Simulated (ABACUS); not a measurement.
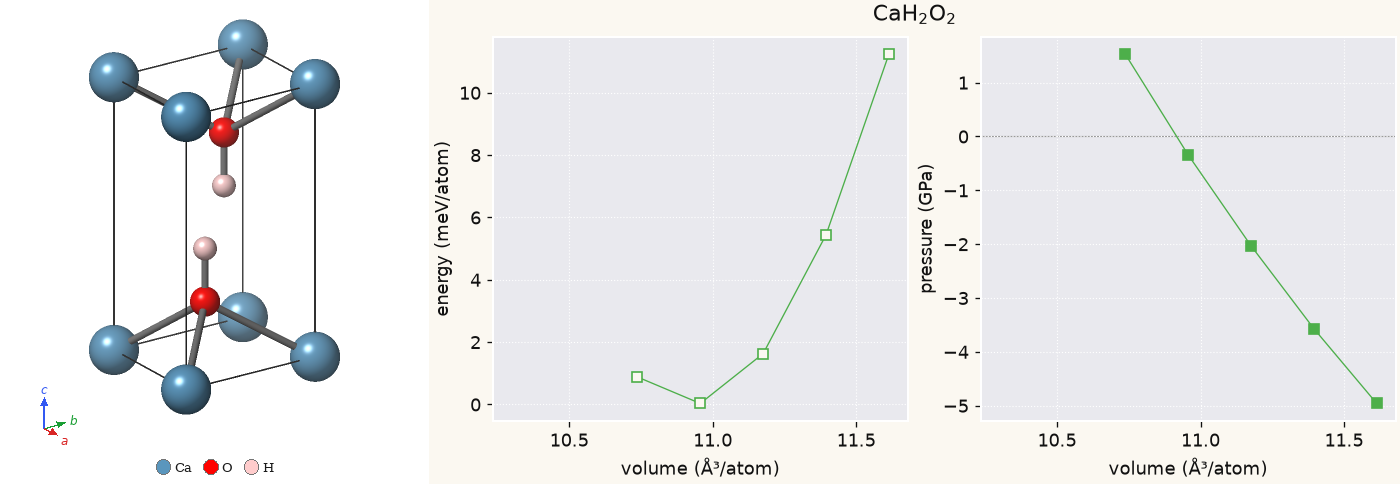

The figure shows the energy and pressure against volume for CaH₂O₂, space group P-3m1 (No. 164). The conventional cell is drawn beside the plot.

Cell as given: a = 3.589 Å, b = 3.589 Å, c = 4.911 Å, α = 90.00°, β = 90.00°, γ = 120.00°; 5 atoms.

Computed with ABACUS 3.10.1: DFT in plane waves or numerical atomic orbitals with pseudopotentials, no spin polarisation; energies at scaled volumes of the given cell, shape and fractions fixed, counted from the fit's minimum, third-order Birch-Murnaghan fit. Level: PBEsol.

| setting | value |
| --- | --- |
| k mesh | 9×9×6 |
| occupations | Fermi–Dirac |
| smearing width | 0.05 eV |
| potentials | PseudoDojo NC SR 0.4.1 PBEsol standard |
| wave cutoff | 1143 eV |
| density cutoff | 4572 eV |
| program settings | basis pw |

The points at volume 10.30 Å³/atom and 10.52 Å³/atom are left out of the plot. What values does the calculation give there?

```csv
volume (Å³/atom),energy (meV/atom),pressure (GPa)
10.30,10.93,5.89
10.52,4.41,3.60
```

Keep in mind: the atomic fractions, and in a volume scan the shape, are frozen while scaling, which makes layered, chain and framework solids too stiff.

Timing: 8 timed runs behind this (PBEsol equation of state; inputs of 5 atoms) took 28 s to 3.9 min of wall time each (median 34 s), on 4 MPI ranks of Intel Xeon Platinum 8259CL (Skylake/Cascade Lake). Launch command: `OMP_NUM_THREADS=1 mpirun -np 4 abacus > log`. The hosts were shared, so the times are rough.
